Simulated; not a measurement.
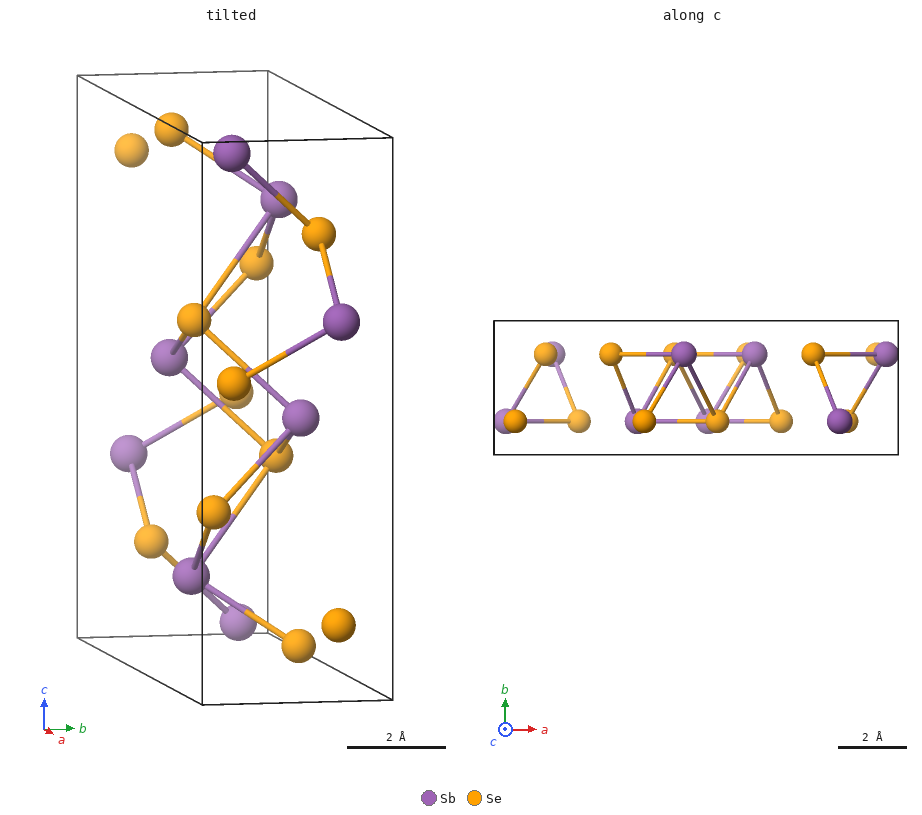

We look at a ball-and-stick model of the crystal slightly off an axis and along the c axis. The conventional unit cell is drawn as a box.

Sb2Se3, space group Pnma (No. 62), a = 12.023 Å, b = 3.989 Å, c = 11.587 Å, α = 90.00°, β = 90.00°, γ = 90.00°. Origin of the cell: a structure listed in the Materials Project. Earlier steps of the study may have refined or changed the cell and positions. It was run through an electronic-structure code as a DFT input.

This one geometry was computed with an electronic-structure code (DFT, plane waves, PAW) at five levels of theory: PBE0, PBE, PBE with spin-orbit coupling, HSE06 and r2SCAN.

Q: Which level gives the highest pressure at this volume, and what does that say about its equilibrium volume?

A: Highest: PBE (2.1 GPa) and PBE with spin-orbit coupling (2.1 GPa), which points to the largest equilibrium volume. Lowest, with the smallest volume: PBE0 (-0.1 GPa) and HSE06 (0.0 GPa). Levels within 0.5 GPa of each other can't be told apart.

Q: How does the band gap change with the level of theory?

A: PBE with spin-orbit coupling: a gap of 0.81 eV, indirect; PBE: a gap of 0.89 eV, indirect; r2SCAN: a gap of 1.13 eV, indirect; HSE06: a gap of 1.40 eV, indirect; PBE0: a gap of 1.95 eV, indirect.

Q: Collect the results in a table.

A:
| level | cutoff (eV) | k-mesh of the run's cell | gap (eV) | pressure (GPa) |
| --- | --- | --- | --- | --- |
| PBE0 | 420 | 2×4×2 | 1.95 | -0.1 |
| PBE | 420 | 2×6×2 | 0.89 | 2.1 |
| PBE with spin-orbit coupling | 420 | 2×6×2 | 0.81 | 2.1 |
| HSE06 | 420 | 2×4×2 | 1.40 | 0.0 |
| r2SCAN | 500 | 2×6×2 | 1.13 | 0.9 |

Gaps are taken on the k-mesh, the band path or extra points of each run.

Timing: 5 timed runs behind this (inputs of 20 atoms) took 21 s to 4.9 min of wall time each (median 28 s), on one NVIDIA H100 GPU, with 4 threads of AMD EPYC 7R13 (Zen 3). For example: r2SCAN single point, 21 s; PBE band structure, 27 s; PBE0 single point, 4.4 min; HSE06 single point, 4.9 min. This isn't a like-for-like benchmark. The hosts were shared, so the times are rough. The program was a development build.
